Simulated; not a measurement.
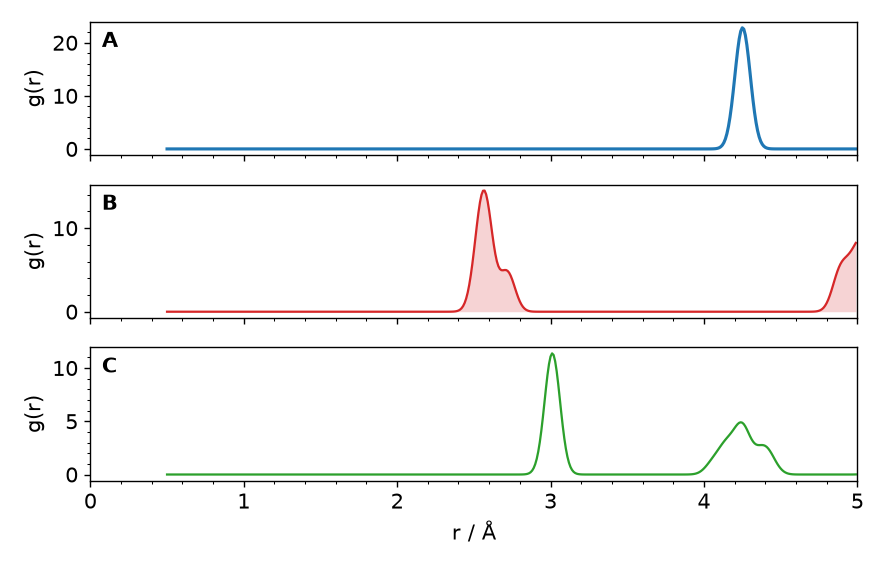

Element-resolved g(r), computed from the atomic positions of PbF₂, each distance broadened by a Gaussian of σ = 0.05 Å. It is based on the input geometry of an electronic-structure calculation (not necessarily at equilibrium).

```cif
data_structure
_symmetry_space_group_name_H-M 'Aea2'
_symmetry_Int_Tables_number 41
_cell_length_a 6.0241
_cell_length_b 6.0041
_cell_length_c 6.0226
_cell_angle_alpha 90.000
_cell_angle_beta 90.000
_cell_angle_gamma 90.000
_cell_volume 217.83
loop_
_atom_site_label
_atom_site_type_symbol
_atom_site_symmetry_multiplicity
_atom_site_Wyckoff_symbol
_atom_site_fract_x
_atom_site_fract_y
_atom_site_fract_z
_atom_site_occupancy
Pb1 Pb 4 a 0.50000 0.50000 0.52252 1
F1 F 8 b 0.23523 0.75747 0.78386 1
```

### The panels are unlabelled. Name the pair for each.

panel A is Pb–Pb (first distance 4.25–4.26 Å); panel B is Pb–F (first distance 2.54–2.59 Å); panel C is F–F (first distance 3.01–3.02 Å).

### Tabulate the first and second shells, merging distances less than 0.12 Å apart and averaging over sites.

```tsv
pair	first shell (Å)	neighbours in it	second shell (Å)	neighbours in the second
Pb–Pb	4.25–4.26	12 Pb per Pb	beyond the range	–
Pb–F	2.54–2.59	6 F per Pb	2.72	2
F–F	3.01–3.02	6 F per F	4.06–4.44	12
```

The PBE+D3(BJ) single point behind this (18 atoms in its input) needed 4 s of wall time on 4 threads of Intel Xeon Platinum 8259CL (Skylake/Cascade Lake), with a peak memory of 0.91 GiB. Command: `dft run input.yaml --threads 4 --pin off --max-ram 5120MiB --backend cpu --events-out ev --progress --plain --runs-dir out`. The host was shared with other jobs. The program was a development build.
